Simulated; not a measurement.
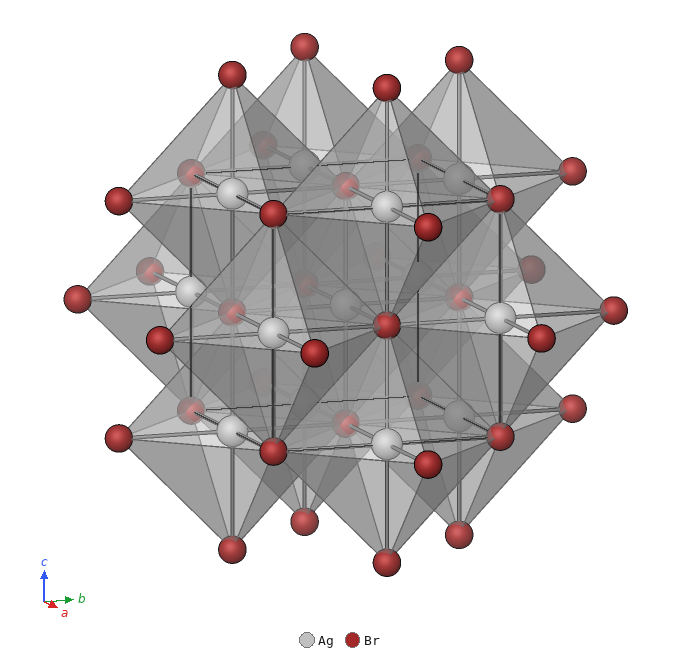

We look at a polyhedral model of the crystal slightly off an axis. Atoms at the boundary of the conventional unit cell (the box) are drawn once for each face, edge or corner they touch. Some neighbours outside the box are added.

AgBr, space group Fm-3m (No. 225), a = 5.82 Å, b = 5.82 Å, c = 5.82 Å, α = 90.00°, β = 90.00°, γ = 90.00°.

Calculation details: DFT r2SCAN, scalar-relativistic, plane waves, PAW; a 500 eV plane-wave basis, k-points about 0.19 Å⁻¹ apart, Gaussian smearing of 0.05 eV, no spin polarisation.

Is it conducting or gapped at this level?

A semiconductor at this level, with a gap of 1.29 eV on the k-mesh (the true edges may lie between mesh points, so the gap can be somewhat smaller).

Give the pressure and its sign.

The computed pressure is -0.8 GPa (stretched: it would shrink).

The cell started as a structure as deposited in the Crystallography Open Database. The cell was then set to another volume. A calculation with the program used it as input.

Run time: the r2SCAN single point behind this (2 atoms in its input) needed 1.5 s of wall time on 4 threads of Arm Neoverse V2, with a peak memory of 0.48 GiB. The host was shared, so the time is rough. The program was a development build.
